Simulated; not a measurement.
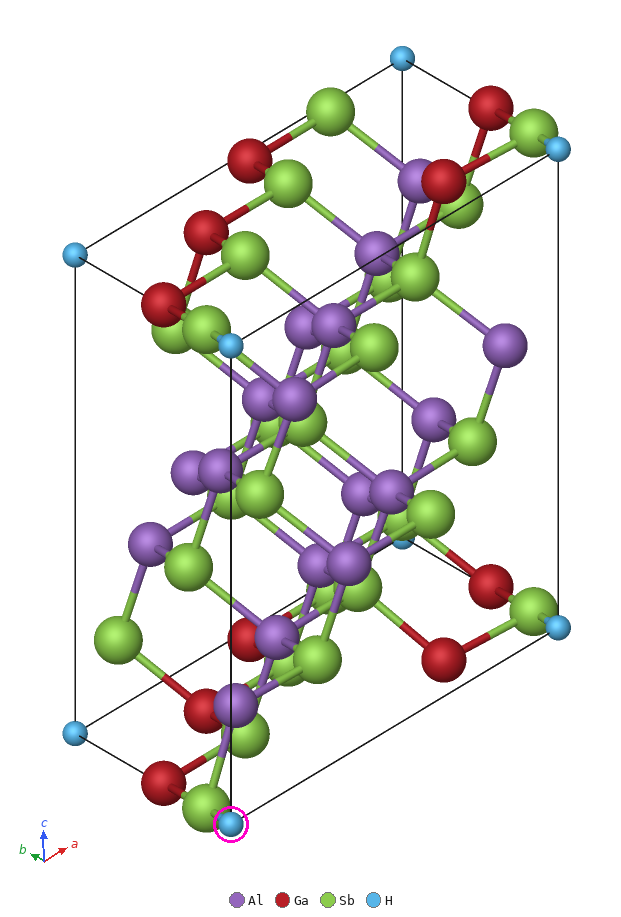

An orthographic ball-and-stick view of the structure, slightly off an axis. The simulation cell is outlined; an atom on or near a face, edge or corner is repeated at each equivalent position.

The lattice constants are a = 10.779 Å, b = 10.779 Å, c = 11.643 Å, α = 89.99°, β = 72.03°, γ = 70.50°.

The composition is Al16Ga4Sb20H.

**Describe the coordination of Al.**

Each Al has four Sb in a tetrahedral arrangement at about 2.7 Å.

**What element is marked by the ring, and how is it coordinated?**

It is the only hydrogen atom in the cell, bonded to one Sb at about 1.8 Å.

**What is the topology of the bonding, in broad terms?**

The bonds build a three-dimensional framework.

Its origin is a structure listed in the Materials Project, repeated into a supercell with a point defect put in. The atoms were relaxed in a fixed cell with the program, DFT PBE, scalar-relativistic, plane waves, PAW.

Cost: the PBE relaxation behind this (41 atoms in its input) needed 24 min of wall time on 4 threads of Intel Xeon Platinum 8375C (Ice Lake), with a peak memory of 5.7 GiB. The host was shared, and the program was a development build.
